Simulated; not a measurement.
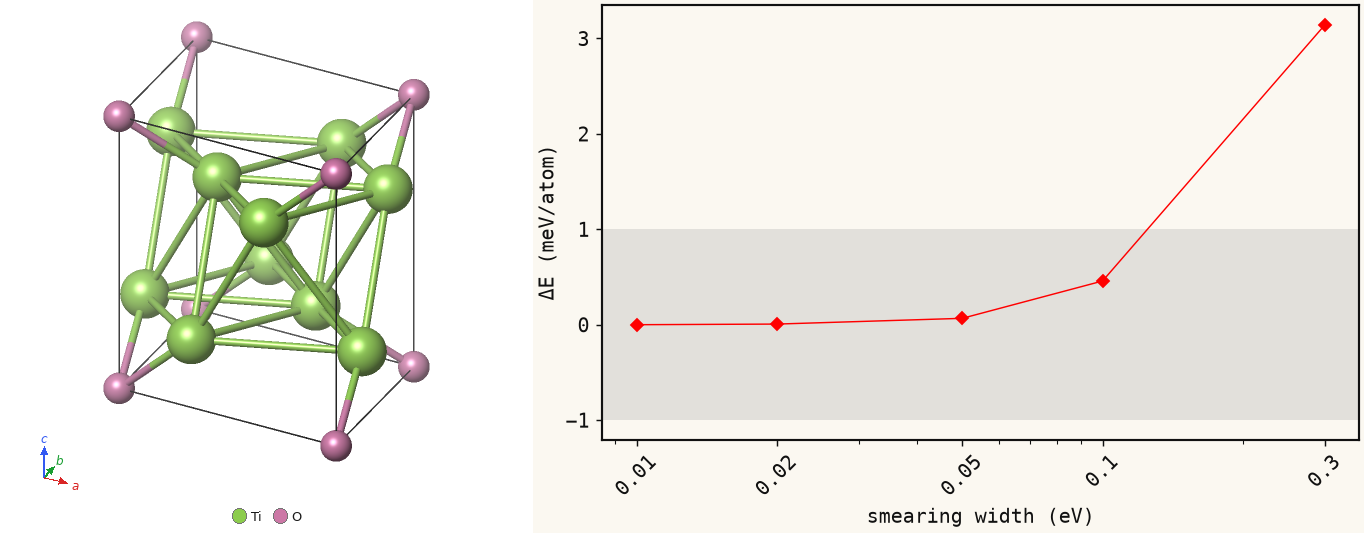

Beside the plot: the structure in its conventional cell.

One cell, run at 5 values of the smearing width.
- system: Ti6O (P-31m, 7 atoms in the cell)
- method: DFT PBE, scalar-relativistic, plane waves, PAW; cutoff 420 eV, 12×12×8 k-mesh, cold smearing
ΔE is the free energy less its value at the smallest setting, 0.01 eV.
Dashed lines or grey bands mark the tolerance: 1 meV/atom.
The atoms sit off their equilibrium sites.

> What is enough for the free energy to 1 meV/atom?

The free energy is within 1 meV/atom of the smallest setting's value from 0.1 eV down. It is off by +3.1 meV/atom at 0.3 eV.

Run times: 5 timed runs behind this (PBE single point; inputs of 7 atoms) needed 18 to 22 s of wall time each (median 19 s), on 2 threads of Intel Xeon at 2.7 GHz. The hosts were shared with other jobs. The program was a development build.
